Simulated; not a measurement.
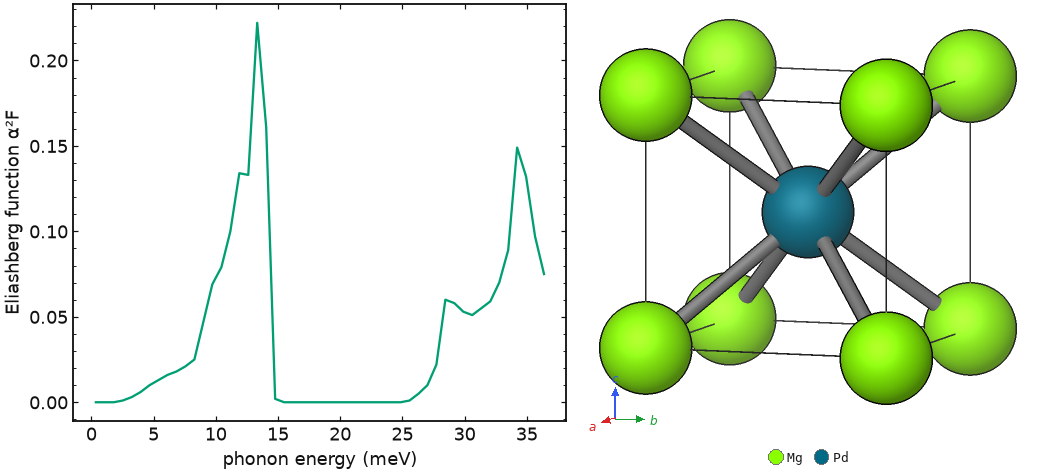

The plot gives the computed Eliashberg function α²F against phonon energy for MgPd, space group Pm-3m (No. 221). The cell is drawn beside the plot.

Starting cell:
```yaml
crystal:
  lattice:
    - [3.18723, 0.00000, 0.00000]
    - [0.00000, 3.18723, 0.00000]
    - [0.00000, 0.00000, 3.18723]
  atoms:
    - { symbol: Mg, position: [0.00000, 0.00000, 0.00000] }
    - { symbol: Pd, position: [0.50000, 0.50000, 0.50000] }
```

How it was computed, with an electronic-structure code: plane-wave density functional theory, PAW datasets, Methfessel-Paxton smearing 0.2 eV: Eliashberg function alpha2F from a displaced supercell, averaged over each step of the axis. Level: PBE, no spin polarisation.

- PAW set: soft_2
- wave cutoff: 420 eV
- k mesh: 10×10×10
- supercell: (2, 2, 2)
- fine mesh: 20×20×20

Question: Where are the peaks of the Eliashberg function, and where does it end?

Answer: The strongest peak lies near 13.3 meV, with others near 34.2 meV; the spectrum ends near 36.7 meV.

Keep in mind: not converged in the fine mesh; small supercell, couplings not converged in it.

The PBE phonon run behind this took 26 s on 8 threads of AMD EPYC 7R43 (Zen 3), with a peak memory of 2.1 GiB. Launch command: `dft run input.yaml --threads 8 --pin off --max-ram 15360MiB --backend cpu --events-out ev --progress --plain --runs-dir out`. The host was shared, so the time is rough. The program was a development build.
